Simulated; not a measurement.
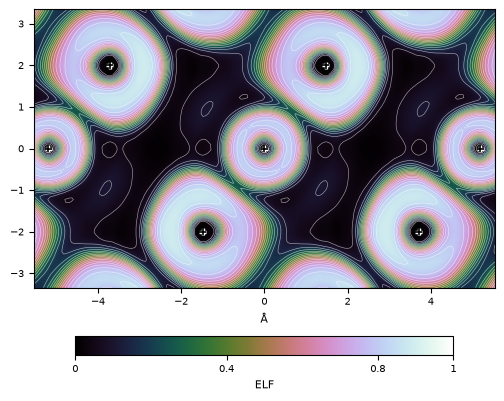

The electron localisation function on a plane through atoms (crosses mark nuclei in the plane).

All numbers below come from an electronic-structure code, DFT r2SCAN, scalar-relativistic, plane waves, PAW.

Candidates:
A. Te$_{2}$Mo, a = 6.34 Å, b = 3.48 Å, c = 36.18 Å, α = 90.00°, β = 90.14°, γ = 90.00°. Space group P2₁/m; a cell that goes back to a database of computed crystals (as listed there, or changed since), not necessarily the ambient phase; computed without spin polarisation.
B. ZrS$_{2}$, a = 3.46 Å, b = 3.46 Å, c = 5.19 Å, α = 90.00°, β = 90.00°, γ = 120.00°. Space group P-3m1; a cell that goes back to a database of computed crystals (as listed there, or changed since), not necessarily the ambient phase; computed pressure about 20 GPa in this cell.

**Which system is this?**

Candidate B: ZrS$_{2}$ on the (110) plane of the conventional cell, which holds Zr and S. Zr–S (2.48 Å): the ELF peaks at about 0.85 in the valence shell of S, 0.8 Å from its nucleus, and is about 0.35 at the midpoint.

Timing: one of the runs behind this (3 atoms in its input), needed 70 s on one thread of Intel Xeon Platinum 8488C (Sapphire Rapids), with a peak memory of 0.6 GiB. The host was shared, so the time is rough. The program was a development build.
